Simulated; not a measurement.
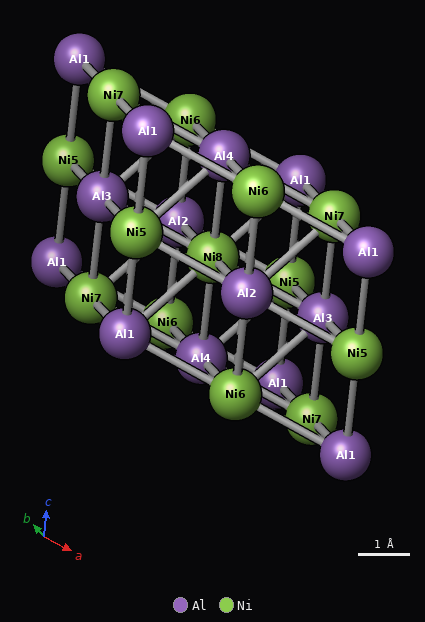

The structure as given in the input (ball-and-stick view of the cell of the calculation, seen slightly off an axis; atoms are numbered from 1 in the order of the input). Near neighbours in the crystal (not all of them lie inside the picture): Al has 8 Ni at 2.51 Å; Ni has 8 Al at 2.51 Å.

Geometry relaxation, with input and output: AlNi (part 1 of 2)

- system: AlNi (P4/mmm, 8 atoms in the cell)
- method: DFT, PBE, plane waves, PAW, spin-polarised

The structure derives from a Materials Project entry. Figures and captions count atoms from 1; the log counts them from 0 in places.

### The program's output
```
Warning: crystal.lattice, of which some number shows no typed digit to judge by, misses the space group found at crystal.symmetry.tolerance 1.0e-5 by more than rounding, which is why this is a warning: the operation that it misses by the most changes a squared length by the fraction 5.61e-6, and from 1e-6 on that is taken for a strain and not for rounding. The run uses the lattice that is a stretch of the typed one, with no rotation, onto the one that keeps every operation to a double's rounding (on a very oblique basis the stretch itself rounds by more); the deck's lattice vector that moved farthest moved by 5.73e-6 Å. To run the lattice as typed, set crystal.symmetry.tolerance under 5.61e-6, the least fraction by which an operation that the lattice misses changes a squared length (the same key also sets how far an atom may lie from its image, so lowering it can lose operations that the atoms keep only within it), or set crystal.symmetry.detect: false (a key that needs symmetry detection or time reversal refuses this as the deck is read). crystal.lattice made exact, in Å and degrees: [[4.0856196124040185, 0.0, -2.9011416477], [-4.0856196124040185, 0.0, -2.9011416477], [0.0, 4.0856196124040185, 2.9011416477]]. Pasted over the deck's crystal.lattice, beside positions in fractional coordinates, it runs the same cell (given as lengths and angles, that cell in the form's own orientation, a rigid turn of the misfit's size from the one run here, for which a checkpoint.post_process_only pass over this run's state can be refused: where this run relaxes nothing, give such a pass this deck's own crystal.lattice, as typed; behind a relaxation, as crystal.lattice, the state's own cell, identity.cell in its checkpoint.json), and a matrix so pasted ends this notice, except on a very skew basis of the lattice, where the rounding of the pasted numbers themselves can read as a misfit: the cell is then moved again, and that move is told again. The lattice as run is in this notice's lattice.as_run_ang field (Run.prep()["deck_notices"] in Python, the deck_notice line of an events file, deck_notices of dft run --dry-run=json, or deck_notices in record.json in the deck's checkpoint.write directory).
Engine: dft, aarch64-unknown-linux-gnu
Pseudopotentials: kind: paw
Pseudopotential: Al, paw, valence charge 3, recommended cutoff 420 eV (normal), Al.paw
Pseudopotential: Ni, paw, valence charge 18, recommended cutoff 420 eV (normal), Ni.paw
Functional definition: PBE
  parameter kappa = 0.804
  parameter beta = 0.06672455060314922
  exchange = pbe_x(kappa = kappa, mu = beta*pi^2/3)
  correlation = pbe_c(beta = beta)
Crystal: 8 atoms, lattice volume = 96.853 Å³
Basis set: ecut = 420 eV, 1865 PW (Γ), exchange–correlation on 72×72×72 points (8 copies of the dense FFT grid, shifted against one another)
Bands: 56, of which v1, the nominal top of the filled ones, is band 42 counted from 1 (41 counted from 0)
Symmetry: 64 space group operations
Space group: P4/mmm (ITA 123), of the structure as read, at distance tolerance 4.6e-5 Å
Magnetic group: BNS 123.339 (UNI 999), of the structure as read, at distance tolerance 4.6e-5 Å
k-points: 59 of 512
Non-local potential: Al, projectors of the file, l = 0: 2, l = 1: 2, l = 2: 1
Non-local potential: Ni, projectors of the file, l = 0: 3, l = 1: 2, l = 2: 3, l = 3: 1
PAW form: soft (Blöchl's): semilocal exchange-correlation on the pseudo side does not see the compensation charge
PAW one-centre angular grid: Al, 110 points (default); XC on 64 Gauss nodes
PAW one-centre angular grid: Ni, 590 points (default); XC on 64 Gauss nodes
Initial density: superposition of atomic densities (chi_scale 0.1, normalization cell)
Starting moments: Σ|m| = 8 μB on 4 of 8 sites
Initial wavefunctions: pseudopotential atomic-orbital guess
Functional: x = pbe(κ = 0.804, μ = 0.2195149727645171), c = pbe(β = 0.06672455060314922)
SCF iter   1: F=—  HF=-25505.340323 eV  |F-HF|=—  |Δ(HF+E_count)|=         —  Δρ=1.01e-1 (↑1.01e-1 ↓5.42e-2)  dr2=3.04e0  dr2_m=4.72e0  M=3.711 μB ∫|m|=5.100 μB  β_m=0.20  ethr=3.10e-3  ⟨swp⟩=7.6  Hψ=27987  notcnv=0  defer=23
Mixer restart at iter 1: flushing history
preconditioner: auto → Kerker (q_TF=auto, 2.664 Å⁻¹)  [metal: Δε(μ)=0.012 eV  Ē_g=8.100 eV  σ=0.100 eV  W_gap=0.07  n_scr=42 (ndim 16)  ℏωp=27.2 eV  f_vac=0.000  D(μ)=3.50/eV (n_scr^D=18)]
spin=Collinear: Kerker preconditioning applied to the charge; magnetization (m = ρ↑ − ρ↓) channel mixes plain (no charge-response kernel on spin).
SCF iter   2: F=—  HF=-25505.231739 eV  |F-HF|=—  |Δ(HF+E_count)|=   1.09e-1  Δρ=7.34e-2 (↑7.02e-2 ↓7.34e-2)  dr2=6.74e-1  dr2_m=4.37e0  M=3.369 μB ∫|m|=4.488 μB  β_m=0.54  ethr=3.10e-3  ⟨swp⟩=2.1  Hψ=8910  notcnv=0  defer=644
SCF iter   3: F=—  HF=-25509.500533 eV  |F-HF|=—  |Δ(HF+E_count)|=    4.27e0  Δρ=8.20e-2 (↑4.28e-2 ↓8.20e-2)  dr2=1.73e0  dr2_m=3.38e0  M=2.246 μB ∫|m|=3.259 μB  β_m=0.38  ethr=8.02e-4  ⟨swp⟩=2.2  Hψ=8677  notcnv=0  defer=665
SCF iter   4: F=—  HF=-25513.193225 eV  |F-HF|=—  |Δ(HF+E_count)|=    3.69e0  Δρ=5.10e-2 (↑2.36e-2 ↓5.10e-2)  dr2=9.52e-1  dr2_m=1.21e0  M=1.292 μB ∫|m|=1.860 μB  β_m=0.74  ethr=8.02e-4  ⟨swp⟩=2.8  Hψ=11642  notcnv=0  defer=685
SCF iter   5: F=—  HF=-25513.927578 eV  |F-HF|=—  |Δ(HF+E_count)|=   7.34e-1  Δρ=2.18e-2 (↑2.18e-2 ↓1.62e-2)  dr2=8.11e-1  dr2_m=7.68e-3  M=-0.020 μB ∫|m|=0.077 μB  β_m=0.87  ethr=8.02e-4  ⟨swp⟩=3.0  Hψ=13078  notcnv=0  defer=728
SCF iter   6: F=—  HF=-25514.123779 eV  |F-HF|=—  |Δ(HF+E_count)|=   1.96e-1  Δρ=2.02e-2 (↑1.30e-2 ↓2.02e-2)  dr2=7.24e-1  dr2_m=1.31e-2  M=-0.215 μB ∫|m|=0.260 μB  β_m=0.94  ethr=8.02e-4  ⟨swp⟩=2.0  Hψ=8259  notcnv=0  defer=728
SCF iter   7: F=—  HF=-25514.119508 eV  |F-HF|=—  |Δ(HF+E_count)|=         —  Δρ=3.51e-3 (↑1.64e-3 ↓3.51e-3)  dr2=3.14e-3  dr2_m=5.78e-3  M=-0.012 μB ∫|m|=0.040 μB  β_m=0.94  ethr=8.02e-4  ⟨swp⟩=2.0  Hψ=9572  notcnv=0  defer=730
Mixer restart at iter 7: flushing history
SCF iter   8: F=—  HF=-25514.123201 eV  |F-HF|=—  |Δ(HF+E_count)|=   3.69e-3  Δρ=3.45e-3 (↑3.45e-3 ↓2.17e-3)  dr2=1.66e-2  dr2_m=3.94e-4  M=-0.003 μB ∫|m|=0.012 μB  β_m=0.94  ethr=3.74e-6  ⟨swp⟩=2.0  Hψ=13470  notcnv=0  defer=728
SCF iter   9: F=—  HF=-25514.123173 eV  |F-HF|=—  |Δ(HF+E_count)|=   2.85e-5  Δρ=3.00e-3 (↑2.35e-3 ↓3.00e-3)  dr2=1.62e-2  dr2_m=9.86e-5  M=-0.002 μB ∫|m|=0.007 μB  β_m=0.70  ethr=3.74e-6  ⟨swp⟩=2.0  Hψ=12470  notcnv=0  defer=728
SCF iter  10: F=—  HF=-25514.119353 eV  |F-HF|=—  |Δ(HF+E_count)|=   3.82e-3  Δρ=6.75e-4 (↑4.69e-4 ↓6.75e-4)  dr2=7.47e-4  dr2_m=9.64e-6  M=-0.000 μB ∫|m|=0.002 μB  β_m=0.85  ethr=3.74e-6  ⟨swp⟩=2.0  Hψ=10724  notcnv=0  defer=728
SCF iter  11: F=—  HF=-25514.119165 eV  |F-HF|=—  |Δ(HF+E_count)|=   1.88e-4  Δρ=8.07e-5 (↑7.03e-5 ↓8.07e-5)  dr2=1.33e-5  dr2_m=2.59e-8  M=0.000 μB ∫|m|=0.000 μB  β_m=0.93  ethr=8.89e-7  ⟨swp⟩=2.0  Hψ=8491  notcnv=0  defer=728
SCF iter  12: F=—  HF=-25514.119160 eV  |F-HF|=—  |Δ(HF+E_count)|=   5.58e-6  Δρ=4.40e-6 (↑4.04e-6 ↓4.40e-6)  dr2=5.23e-8  dr2_m=2.06e-10  M=0.000 μB ∫|m|=0.000 μB  β_m=0.90  ethr=1.58e-8  ⟨swp⟩=2.2  Hψ=9115  notcnv=0  defer=728
SCF iter  13: F=—  HF=-25514.119160 eV  |F-HF|=—  |Δ(HF+E_count)|=   1.36e-7  Δρ=9.14e-6 (↑8.29e-6 ↓9.14e-6)  dr2=2.07e-7  dr2_m=1.74e-10  M=0.000 μB ∫|m|=0.000 μB  β_m=0.90  ethr=6.22e-11  ⟨swp⟩=1.9  Hψ=9533  notcnv=0  defer=728
SCF iter  14: F=—  HF=-25514.119160 eV  |F-HF|=—  |Δ(HF+E_count)|=   3.51e-9  Δρ=9.31e-7 (↑9.31e-7 ↓8.72e-7)  dr2=1.22e-9  dr2_m=1.44e-12  M=-0.000 μB ∫|m|=0.000 μB  β_m=0.95  ethr=6.22e-11  ⟨swp⟩=2.2  Hψ=10134  notcnv=0  defer=728
SCF iter  15: F=-25514.119160 eV  HF=-25514.119160 eV  |F-HF|=2.79e-9  |Δ(HF+E_count)|=   1.00e-9  Δρ=1.19e-6 (↑1.10e-6 ↓1.19e-6)  dr2=3.11e-9  dr2_m=1.90e-12  M=-0.000 μB ∫|m|=0.000 μB  ethr=1.46e-12  ⟨swp⟩=8.0  Hψ=22630  notcnv=0
WARN: the starting moments were not kept: the SCF closed with an absolute magnetisation of 2.1e-6 μB, where they sum to 8 μB in size (4 sites). That is at most 0.1 of that sum. Measured as dr2_m measures the in/out step, that magnetisation stands 2.1e-12 eV from none, at or under the dr2_threshold of 1.0e-7 eV: it is no larger than a step whose dr2_m would equal this threshold. The system may hold no moment; this SCF shows only that its start led to no more than that. To try another start: raise the starting moments (crystal.atoms[].spin, magnetization.per_species, magnetization.initial_magnetization, or on a non-collinear deck that types none of these the spinor_matrix: blocks that start its atoms; where the total moment is fixed, keep their sum and leave initial_magnetization as it is; typed ones take the place of any that the run laid by itself, positive ones on a crystal's lanthanoids without a Hubbard term where scf.initial_density.shell_occupations: [] is typed) or, if the notice of its spin-set hold's release reads "site moments contracting" or "site moments show no strong build", lengthen the hold (scf.mixing.spin_hold: { on: { confirm: 4 } }). Each may lead to a state that holds a moment. A second SCF, from the converged charge density, with the starting moments and any scf.initial_density.shell_occupations laid on it anew, would have followed, and was not run: the deck does not ask for one (magnetization.retry_lost_moments is false, the default). To let it run, set magnetization.retry_lost_moments: true and run the deck again, where that key's refused combinations let it; where memory then withholds it, that run's warning says so.
SCF 1 converged in 15 iterations: F = -25514.119160 eV  dr2 = 3.11e-9
  greatest PAW one-centre occupation: 1.001 electrons in one spin orbital (limit 2), on the Ni atom at site 7 (counted from 0), in its partial waves of l = 1
relax step   1: F+E_penalty+E_count = -25514.11915973 eV  Δ(F+E_penalty+E_count) = +0.000e0 eV  max|allowed force component| = 1.333e-29 eV/Å  Δτ_max = 0.0000 Å  P = +0.021 GPa  Ω = 96.853 Å³  (15 SCF iters, dr2 threshold 1.00e-7 eV, accepted)
Crystal: 8 atoms, lattice volume = 96.861 Å³
Initial density: handed on by an earlier stage of this run
Starting moments: Σ|m| = 8 μB on 4 of 8 sites; this step starts from the density that it was given
Initial wavefunctions: those handed on with the density
iter 1 solved again at ethr=4.60e-9 eV; its pass at ethr=3.10e-3 eV (dr2=3.86e-6 eV) is discarded
SCF iter   1: F=—  HF=-25514.119269 eV  |F-HF|=—  |Δ(HF+E_count)|=         —  Δρ=1.58e-4 (↑1.58e-4 ↓1.54e-4)  dr2=2.13e-6  dr2_m=1.87e-5  M=-0.000 μB ∫|m|=0.001 μB  β_m=0.20  ethr=4.60e-9  ⟨swp⟩=3.0  Hψ=34207  notcnv=0
preconditioner: auto → none  [metal: Δε(μ)=0.021 eV  Ē_g=8.168 eV  σ=0.100 eV  W_gap=0.12  n_scr=12 (ndim 16)  ℏωp=27.2 eV  f_vac=0.000  D(μ)=4.34/eV (n_scr^D=42)]
SCF iter   2: F=—  HF=-25514.119275 eV  |F-HF|=—  |Δ(HF+E_count)|=   5.84e-6  Δρ=1.29e-4 (↑1.29e-4 ↓1.23e-4)  dr2=1.28e-6  dr2_m=1.23e-5  M=-0.000 μB ∫|m|=0.001 μB  β_m=0.60  ethr=2.54e-9  ⟨swp⟩=1.0  Hψ=6608  notcnv=0
SCF iter   3: F=—  HF=-25514.119287 eV  |F-HF|=—  |Δ(HF+E_count)|=   1.21e-5  Δρ=3.63e-5 (↑3.63e-5 ↓3.43e-5)  dr2=2.77e-6  dr2_m=2.66e-8  M=-0.000 μB ∫|m|=0.000 μB  β_m=0.43  ethr=1.52e-9  ⟨swp⟩=2.1  Hψ=11587  notcnv=0
SCF iter   4: F=—  HF=-25514.119286 eV  |F-HF|=—  |Δ(HF+E_count)|=   8.85e-7  Δρ=6.03e-6 (↑6.03e-6 ↓5.72e-6)  dr2=5.60e-8  dr2_m=6.00e-9  M=-0.000 μB ∫|m|=0.000 μB  β_m=0.68  ethr=1.52e-9  ⟨swp⟩=2.2  Hψ=10341  notcnv=0
SCF iter   5: F=—  HF=-25514.119286 eV  |F-HF|=—  |Δ(HF+E_count)|=   2.19e-8  Δρ=2.18e-6 (↑2.03e-6 ↓2.18e-6)  dr2=7.79e-9  dr2_m=9.76e-10  M=-0.000 μB ∫|m|=0.000 μB  β_m=0.83  ethr=6.67e-11  ⟨swp⟩=2.0  Hψ=8467  notcnv=0
SCF iter   6: F=-25514.119286 eV  HF=-25514.119286 eV  |F-HF|=2.72e-8  |Δ(HF+E_count)|=   1.44e-8  Δρ=3.29e-6 (↑3.25e-6 ↓3.29e-6)  dr2=3.06e-8  dr2_m=2.20e-11  M=-0.000 μB ∫|m|=0.000 μB  ethr=9.28e-12  ⟨swp⟩=2.0  Hψ=18616  notcnv=0
the starting moments were not kept: the SCF closed with an absolute magnetisation of 5.7e-6 μB, where they sum to 8 μB in size (4 sites). That is at most 0.1 of that sum. Measured as dr2_m measures the in/out step, that magnetisation stands 1.9e-12 eV from none, at or under the dr2_threshold of 5.9e-8 eV: it is no larger than a step whose dr2_m would equal this threshold.
SCF 2 converged in 6 iterations: F = -25514.119286 eV  dr2 = 3.06e-8
relax step   2: F+E_penalty+E_count = -25514.11928634 eV  Δ(F+E_penalty+E_count) = -1.266e-4 eV  max|allowed force component| = 9.468e-30 eV/Å  Δτ_max = 0.0000 Å  P = +0.006 GPa  Ω = 96.861 Å³  energy of the carried Pulay correction = -3.301e-6 eV  (6 SCF iters, dr2 threshold 5.93e-8 eV, accepted)
Initial wavefunctions: pseudopotential atomic-orbital guess (no wavefunctions were taken with the density)
iter 1 solved again at ethr=4.50e-8 eV; its pass at ethr=3.10e-3 eV (dr2=3.78e-5 eV) is discarded
SCF iter   1: F=—  HF=-25514.119277 eV  |F-HF|=—  |Δ(HF+E_count)|=         —  Δρ=9.85e-7 (↑9.43e-7 ↓9.85e-7)  dr2=1.46e-9  dr2_m=2.31e-11  M=-0.000 μB ∫|m|=0.000 μB  β_m=0.20  ethr=4.50e-8  ⟨swp⟩=3.1  Hψ=44791  notcnv=0
eigensolver tolerance schedule: the retry pair's looser diagonalisation over-reported the residual by 25858.39 of it (diagonalisation noise at 0.60 of the residual, at the tolerance the schedule requests for it); recorded, not acted on — ethr = c·dr2/N_el stays at c = 1.0e-1
preconditioner: auto → none  [metal: Δε(μ)=0.022 eV  Ē_g=8.168 eV  σ=0.100 eV  W_gap=0.12  n_scr=12 (ndim 16)  ℏωp=27.2 eV  f_vac=0.000  D(μ)=4.34/eV (n_scr^D=42)]
SCF iter   2: F=—  HF=-25514.119281 eV  |F-HF|=—  |Δ(HF+E_count)|=   4.11e-6  Δρ=5.51e-7 (↑5.47e-7 ↓5.51e-7)  dr2=1.38e-10  dr2_m=1.63e-11  M=-0.000 μB ∫|m|=0.000 μB  β_m=0.22  ethr=1.74e-12  ⟨swp⟩=3.0  Hψ=13782  notcnv=0
SCF iter   3: F=—  HF=-25514.119281 eV  |F-HF|=—  |Δ(HF+E_count)|=  7.64e-10  Δρ=4.29e-7 (↑4.12e-7 ↓4.29e-7)  dr2=1.27e-10  dr2_m=1.03e-11  M=-0.000 μB ∫|m|=0.000 μB  β_m=0.39  ethr=1.00e-12  ⟨swp⟩=1.0  Hψ=6608  notcnv=0
SCF iter   4: F=—  HF=-25514.119281 eV  |F-HF|=—  |Δ(HF+E_count)|=   1.80e-9  Δρ=2.30e-7 (↑2.21e-7 ↓2.30e-7)  dr2=1.45e-10  dr2_m=2.95e-13  M=-0.000 μB ∫|m|=0.000 μB  β_m=0.70  ethr=1.00e-12  ⟨swp⟩=2.0  Hψ=8660  notcnv=0
SCF iter   5: F=-25514.119281 eV  HF=-25514.119281 eV  |F-HF|=2.73e-10  |Δ(HF+E_count)|=  5.68e-10  Δρ=3.25e-7 (↑3.22e-7 ↓3.25e-7)  dr2=2.96e-10  dr2_m=1.68e-14  M=-0.000 μB ∫|m|=0.000 μB  ethr=1.00e-12  ⟨swp⟩=3.0  Hψ=21396  notcnv=0
the starting moments were not kept: the SCF closed with an absolute magnetisation of 1.5e-7 μB, where they sum to 8 μB in size (4 sites). That is at most 0.1 of that sum. Measured as dr2_m measures the in/out step, that magnetisation stands 2.7e-15 eV from none, at or under the dr2_threshold of 7.2e-10 eV: it is no larger than a step whose dr2_m would equal this threshold.
SCF 3 converged in 5 iterations: F = -25514.119281 eV  dr2 = 2.96e-10
relax step   3: F+E_penalty+E_count = -25514.11928147 eV  Δ(F+E_penalty+E_count) = +4.875e-6 eV  max|allowed force component| = 2.721e-29 eV/Å  Δτ_max = 0.0000 Å  P = +0.007 GPa  Ω = 96.861 Å³  stress off target by 1.08e-1 GPa  SCF on the basis re-selected at this cell (its energy is not comparable with the rows above)  (5 SCF iters)
```
